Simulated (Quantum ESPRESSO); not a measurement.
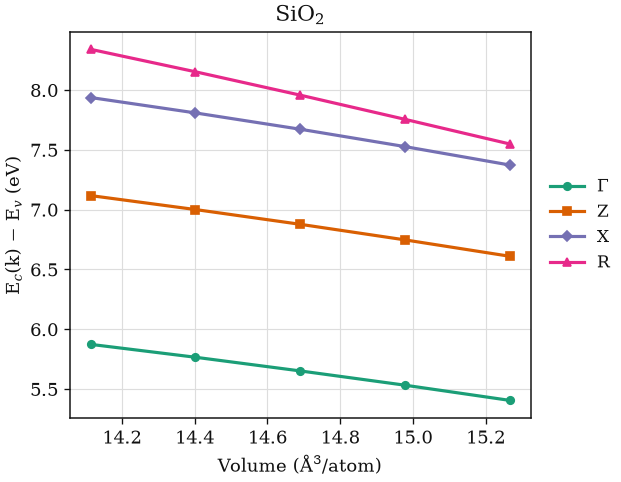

Lowest conduction level at each named k point, counted from the valence-band top at Γ.

System: SiO₂, space group P4_12_12, 12 atoms in the cell. The cell is scaled at fixed shape and fractional positions. At 14.69 Å³/atom, a = 5.015 Å, c = 7.009 Å (tetragonal axes). Method: PBE, SSSP 1.3 efficiency PBE, no spin polarisation, no spin-orbit coupling, 6×6×4 k mesh, 748 eV cutoff (Quantum ESPRESSO).

**How does each level move from 14.11 Å³/atom to 15.27 Å³/atom?**

Γ falls by 0.47 eV, Z falls by 0.51 eV, X falls by 0.57 eV and R falls by 0.79 eV.

**Which of these conduction levels is lowest, and does that change?**

The lowest is the one at Γ, over the whole range, so among these points the gap stays direct.

**What are the deformation potentials dE/d ln V?**

Straight lines against ln V have slopes of −6.0 eV at Γ, −6.5 eV at Z, −7.2 eV at X and −10.1 eV at R.

The values:
```csv
volume,Γ (eV),Z (eV),X (eV),R (eV),pressure (GPa)
14.11 Å³/atom,5.87,7.12,7.94,8.34,10.7
14.40 Å³/atom,5.77,7.00,7.81,8.15,6.7
14.69 Å³/atom,5.65,6.88,7.67,7.96,3.2
14.98 Å³/atom,5.53,6.75,7.53,7.75,−0.1
15.27 Å³/atom,5.40,6.61,7.37,7.55,−3.0
```

LDA, GGA and most meta-GGA functionals understate gaps. The usual form of SiO2 is α-quartz.

Timing: 5 timed runs behind this (PBE single point; inputs of 12 atoms) took 1.8 to 2.2 min of wall time each (median 2 min), on 2 MPI ranks of Arm Neoverse V2. The hosts were shared with other jobs. Quantum ESPRESSO was version 7.5.
